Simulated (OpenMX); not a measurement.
## A series of single points on Y

System: Y (P6₃/mmc, 4 atoms in the cell).
Method: Kohn-Sham DFT of a periodic cell, PBE, OpenMX 2013 PBE set, no spin polarisation (OpenMX 3.8.5).

The 7 runs differ only in the geometry, by an even scaling of the cell at fixed fractional positions. The structure derives from a Materials Project entry.

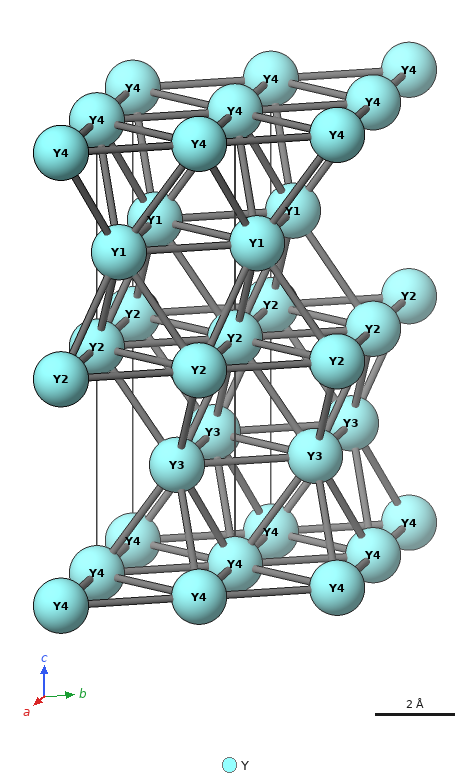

Figure 1. The structure of run 4 (ball-and-stick view of the cell of the calculation, repeated 2 × 2 × 1, seen slightly off an axis; atoms are numbered from 1 in the order of the input). An atom can appear more than once, as a periodic image.

## Input of run 4
```
System.CurrrentDirectory             ./
System.Name                          Y
DATA.PATH                            ./DFT_DATA13
level.of.stdout                      1
level.of.fileout                     0
Species.Number                       1
<Definition.of.Atomic.Species
  Y   Y8.0-s3p2d1            Y_PBE13
Definition.of.Atomic.Species>

Atoms.Number                         4
Atoms.SpeciesAndCoordinates.Unit     FRAC
<Atoms.SpeciesAndCoordinates
    1  Y     0.6666666667    0.3333333333    0.7500000000   5.500  5.500
    2  Y     0.0000000000    0.0000000000    0.5000000000   5.500  5.500
    3  Y     0.3333333333    0.6666666667    0.2500000000   5.500  5.500
    4  Y     0.0000000000    0.0000000000    0.0000000000   5.500  5.500
Atoms.SpeciesAndCoordinates>

Atoms.UnitVectors.Unit               Ang
<Atoms.UnitVectors
     3.6425441402    0.0000000000    0.0000000000
    -1.8212720701    3.1545357598    0.0000000000
     0.0000000000    0.0000000000   11.8441303500
Atoms.UnitVectors>

scf.XcType                           GGA-PBE
scf.SpinPolarization                 off
scf.ElectronicTemperature            580.226
scf.energycutoff                     400.0
scf.maxIter                          100
scf.EigenvalueSolver                 band
scf.Kgrid                            9 9 3
scf.Mixing.Type                      rmm-diisk
scf.Init.Mixing.Weight               0.05
scf.Min.Mixing.Weight                0.001
scf.Max.Mixing.Weight                0.3
scf.Mixing.History                   25
scf.Mixing.StartPulay                8
scf.criterion                        1.0e-8
scf.stress.tensor                    on
MD.Type                              nomd
Band.dispersion                      on
Band.Nkpath                          9
<Band.kpath
   19   0.000000  0.000000  0.000000    0.500000  0.000000  0.000000  G M
   11   0.500000  0.000000  0.000000    0.333333  0.333333  0.000000  M K
   22   0.333333  0.333333  0.000000    0.000000  0.000000  0.000000  K G
    5   0.000000  0.000000  0.000000    0.000000  0.000000  0.500000  G A
   19   0.000000  0.000000  0.500000    0.500000  0.000000  0.500000  A L
   11   0.500000  0.000000  0.500000    0.333333  0.333333  0.500000  L H
   22   0.333333  0.333333  0.500000    0.000000  0.000000  0.500000  H A
    5   0.500000  0.000000  0.500000    0.500000  0.000000  0.000000  L M
    5   0.333333  0.333333  0.000000    0.333333  0.333333  0.500000  K H
Band.kpath>
```

Command:
```bash
openmx Y.dat -nt 1 > Y.std
```

Run 2 has the same physical settings and fractional positions; its lattice vectors (Å) are:
```
   3.593315    0.000000    0.000000
  -1.796657    3.111902    0.000000
   0.000000    0.000000   11.684055
```

## Results, with one run withheld

```csv
run,volume per atom (Å³),"free energy per atom, from the lowest run given (meV)"
1,31.982,0.00
2,32.663,?
3,33.343,0.00
4,34.024,5.33
5,34.704,13.94
6,35.385,25.47
7,36.065,39.70
```

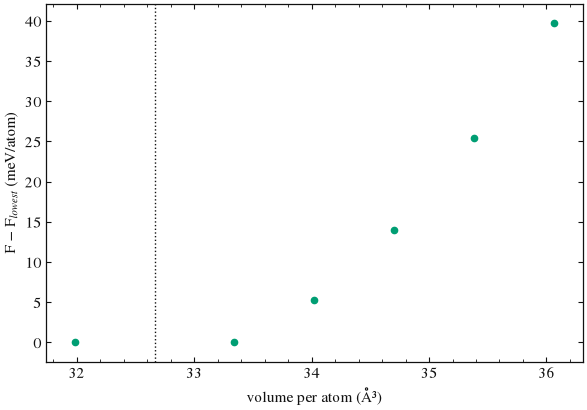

Figure 2. Free energy per atom of the runs given; the dotted line marks run 2.

Estimate the energy of run 2 from the others.

A cubic polynomial in V^(−2/3) (the Birch–Murnaghan form), fitted to the 6 runs given, misses them by at most 0.03 meV per atom. With x = V^(−2/3) − 0.09490 Å⁻², it reads F = 7.3466 − 6249.3 x + 1.072e+06 x² − 5.4077e+06 x³ (meV per atom). At run 2 it gives −1.90 meV per atom, and the run itself gives −1.86. The fit has its minimum at 32.655 Å³ per atom, where V d²F/dV² gives 42.8 GPa. Cell shape and fractional positions are held, so this is the stiffness under even scaling; the relaxed bulk modulus wasn't computed.

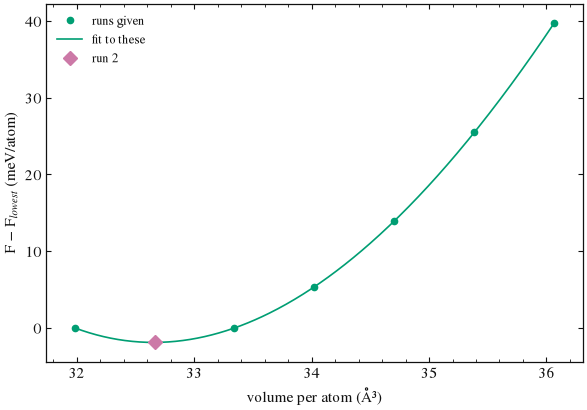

Figure 3. The fit and the withheld run.

## Some lines of the output (run 2)
```
[...]
  Cell_Volume =    881.680421234058 (Bohr^3)
        Total energy (Hartree) at MD = 1
   kloop=0
   kloop=1
   kloop=121
```

Notes: With a small basis of atomic orbitals these values can differ much from converged plane-wave results.

Wall-clock times with 4 atoms in the input: PBE single point (6 runs), 78 to 93 s each; PBE band structure, 1.8 min. They ran on one thread of Arm Neoverse V2. The times give a sense of scale, and aren't a controlled comparison. The hosts were shared with other jobs.
